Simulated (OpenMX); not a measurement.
**Energy of Tl along an even scaling of the cell**

System: Tl (P6₃/mmc, 2 atoms in the cell).
Method: Kohn-Sham DFT of a periodic cell, LDA, OpenMX 2013 LDA set, spin-polarised (OpenMX 3.8.5).

The 7 runs differ only in the geometry, by an even scaling of the cell at fixed fractional positions. The structure derives from an entry of the Crystallography Open Database.

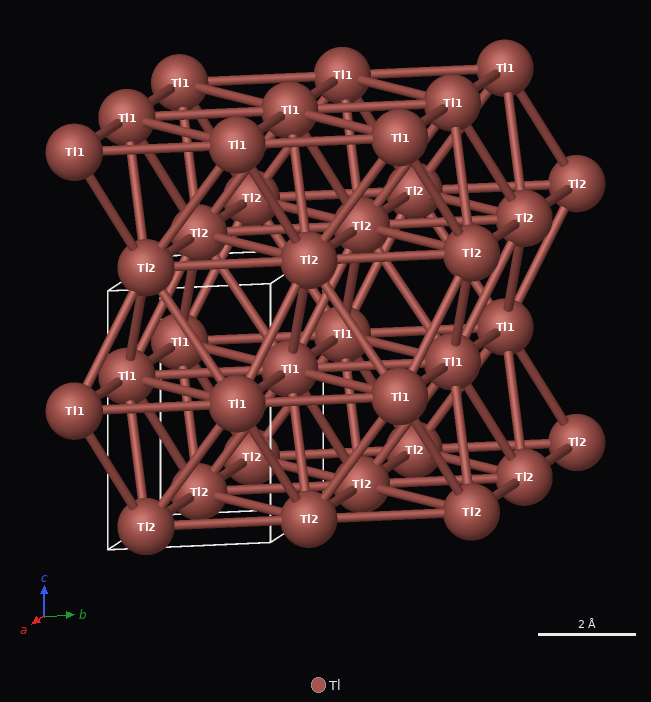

Figure 1. The structure of run 4 (ball-and-stick view of the cell of the calculation, repeated 3 × 3 × 2, seen slightly off an axis; atoms are numbered from 1 in the order of the input).

**Input of run 4**
```
System.CurrrentDirectory             ./
System.Name                          Tl
DATA.PATH                            ./DFT_DATA13
level.of.stdout                      1
level.of.fileout                     0
Species.Number                       1
<Definition.of.Atomic.Species
  Tl  Tl8.0-s3p2d2f1         Tl_CA13
Definition.of.Atomic.Species>

Atoms.Number                         2
Atoms.SpeciesAndCoordinates.Unit     Ang
<Atoms.SpeciesAndCoordinates
    1  Tl    1.7280000002    0.9976612651    4.1437500000   9.750  9.250
    2  Tl   -0.0000000002    1.9953225304    1.3812500000   9.250  9.750
Atoms.SpeciesAndCoordinates>

Atoms.UnitVectors.Unit               Ang
<Atoms.UnitVectors
     3.4560000000    0.0000000000    0.0000000000
    -1.7280000000    2.9929837955    0.0000000000
     0.0000000000    0.0000000000    5.5250000000
Atoms.UnitVectors>

scf.XcType                           LSDA-CA
scf.SpinPolarization                 on
scf.ElectronicTemperature            580.226
scf.energycutoff                     800.0
scf.maxIter                          100
scf.EigenvalueSolver                 band
scf.Kgrid                            9 9 5
scf.Mixing.Type                      rmm-diisk
scf.Init.Mixing.Weight               0.05
scf.Min.Mixing.Weight                0.001
scf.Max.Mixing.Weight                0.3
scf.Mixing.History                   25
scf.Mixing.StartPulay                8
scf.criterion                        1.0e-8
MD.Type                              nomd
```

Command:
```bash
openmx Tl.dat -nt 1 > Tl.std
```

Run 3 has the same physical settings and fractional positions; its lattice vectors (Å) are:
```
   3.432805    0.000000    0.000000
  -1.716402    2.972896    0.000000
   0.000000    0.000000    5.487918
```

**Results, with one run withheld**

```csv
run,volume per atom (Å³),"free energy per atom, from the lowest run given (meV)"
1,26.860,6.45
2,27.432,1.10
3,28.003,?
4,28.575,0.00
5,29.146,3.51
6,29.718,9.28
7,30.289,17.04
```

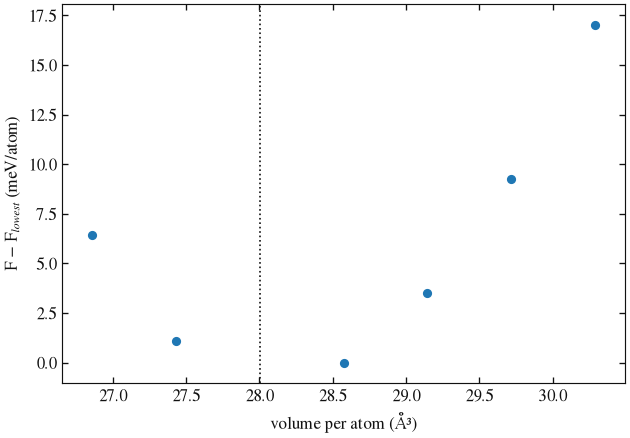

Figure 2. Free energy per atom of the runs given; the dotted line marks run 3.

What should run 3 give?

A cubic polynomial in V^(−2/3) (the Birch–Murnaghan form), fitted to the 6 runs given, misses them by at most 0.01 meV per atom. With x = V^(−2/3) − 0.10686 Å⁻², it reads F = 0.22319 − 1758.5 x + 6.5038e+05 x² + 3.9937e+06 x³ (meV per atom). At run 3 it gives −0.92 meV per atom, and the run itself gives −0.92. The fit has its minimum at 28.099 Å³ per atom, where V d²F/dV² gives 39.5 GPa. Cell shape and fractional positions are held, so this is the stiffness under even scaling; the relaxed bulk modulus wasn't computed.

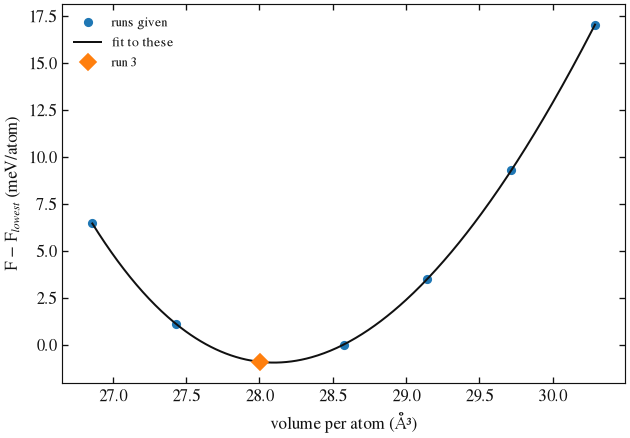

Figure 3. The fit and the withheld run.

**Some lines of the output (run 3)**
```
[...]
  Cell_Volume =    377.948794692666 (Bohr^3)
        Total energy (Hartree) at MD = 1
   kloop=0
   kloop=1
   kloop=202
```

Notes: Settings chosen away from the usual ones: scf.energycutoff set to 800.0 (from 500.0). Points of doubt noted for this run: few d functions beyond semicore. Spin–orbit coupling is left out, which matters for Tl. With a small basis of atomic orbitals these values can differ much from converged plane-wave results.

Run times: 7 timed runs behind this (LDA single point; inputs of 2 atoms) took 13 to 16 min of wall time each (median 14 min), on one thread of Arm Neoverse N1. The hosts were shared with other jobs, which can slow a run.
